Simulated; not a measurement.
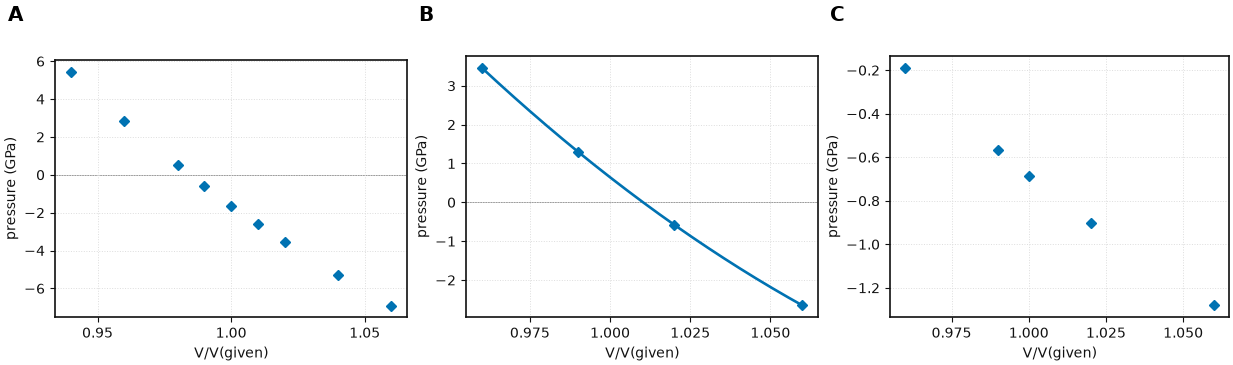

Each panel shows the pressure against V/V(given) for one of these solids: Ga, I4/mmm (No. 139), 17.6 Å³/atom; Hf, Fm-3m (No. 225), 21.9 Å³/atom; Li, P6_3/mmc (No. 194), 21.3 Å³/atom.

Calculation: periodic Kohn-Sham DFT of a crystal at fixed atoms, scaled to the stated factor times the given cell; pressure positive in compression, energy less spherical unpolarised free atoms. Level: PBEsol.

> Which panel belongs to which solid?

A is Hf (pressure from −6.9 GPa to 5.4 GPa); B is Ga (pressure from −2.654 GPa to 3.463 GPa); C is Li (pressure from −1.281 GPa to −0.189 GPa).

For Ga, limits of the calculation: no gap: field gradients move with the k mesh; the atomic fractions, and in a volume scan the shape, are frozen while scaling, which makes layered, chain and framework solids too stiff.

For Hf, limits of the calculation: PAW files made with PBE; no spin-orbit coupling on heavy atoms.

For Li, limits of the calculation: PAW files made with PBE; the volumes run don't bracket the minimum of the energy, so any equilibrium value is extrapolated; the atomic fractions, and in a volume scan the shape, are frozen while scaling, which makes layered, chain and framework solids too stiff.

Time and hardware: 18 timed runs behind this took 1.4 to 64 s of wall time each (median 3.1 s), on one thread of various Arm Neoverse and Intel Xeon processors. Launch command: `dft run input.yaml --threads 1 --pin off --max-ram 3072MiB --backend cpu --events-out ev --progress --plain --runs-dir out`. The hosts were shared, so the times are rough. The program was a development build.
